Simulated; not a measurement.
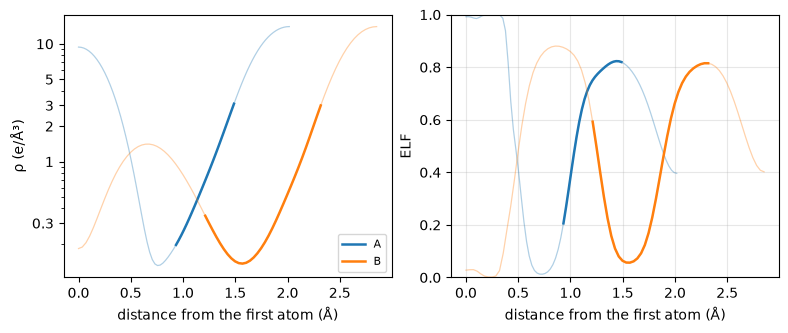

*BaLiF$_{3}$. Valence pseudo-density and electron localisation function along straight lines between neighbouring atoms. Thin, pale parts lie inside the atomic spheres.*

Space group Pm-3m; a structure from a database of computed crystals, not necessarily the ambient phase.

Method: DFT PBE, scalar-relativistic, plane waves, PAW.

Core electrons are frozen (PAW), and the valence fields are smoothed inside the atomic spheres.

```
Ba Li F
1.0
     0.00000   -4.03471    4.03471
    -4.03471    4.03471    0.00000
    -4.03471   -4.03471   -4.03471
Ba Li F
3 3 9
Direct
  0.33333 0.66667 0.33333
  0.00000 0.00000 0.00000
  0.66667 0.33333 0.66667
  0.66667 0.33333 0.16667
  0.33333 0.66667 0.83333
  0.00000 0.00000 0.50000
  0.83333 0.66667 0.33333
  0.50000 0.00000 0.00000
  0.16667 0.33333 0.66667
  0.33333 0.16667 0.33333
  0.00000 0.50000 0.00000
  0.66667 0.83333 0.66667
  0.50000 0.50000 0.00000
  0.16667 0.83333 0.66667
  0.83333 0.16667 0.33333
```

**Which curve belongs to which contact (Ba–F and Li–F)? The first atom named is at distance zero.**

Curve A: Li–F (2.02 Å): ρ is about 0.26 e/Å³ halfway; the ELF peaks at about 0.80 in the valence shell of F, 0.6 Å from its nucleus, and falls to about 0 next to Li; an ionic contact with no shared pair. Curve B: Ba–F (2.85 Å): the density is about 0.16 e/Å³ at the midpoint, with its minimum of 0.14 e/Å³ about 1.6 Å from Ba; the ELF is about 0.10 at the midpoint (a largely ionic contact).

The PBE cell relaxation behind this (15 atoms in its input) took 1.7 min of wall time on 2 threads of Intel Xeon Platinum 8375C (Ice Lake), with a peak memory of 1.2 GiB. Launch command: `dft run input.yaml --threads 2 --pin off --max-ram 5120MiB --backend cpu --events-out ev --progress --plain --runs-dir out`. The host was shared, so the time is rough. The program was a development build.
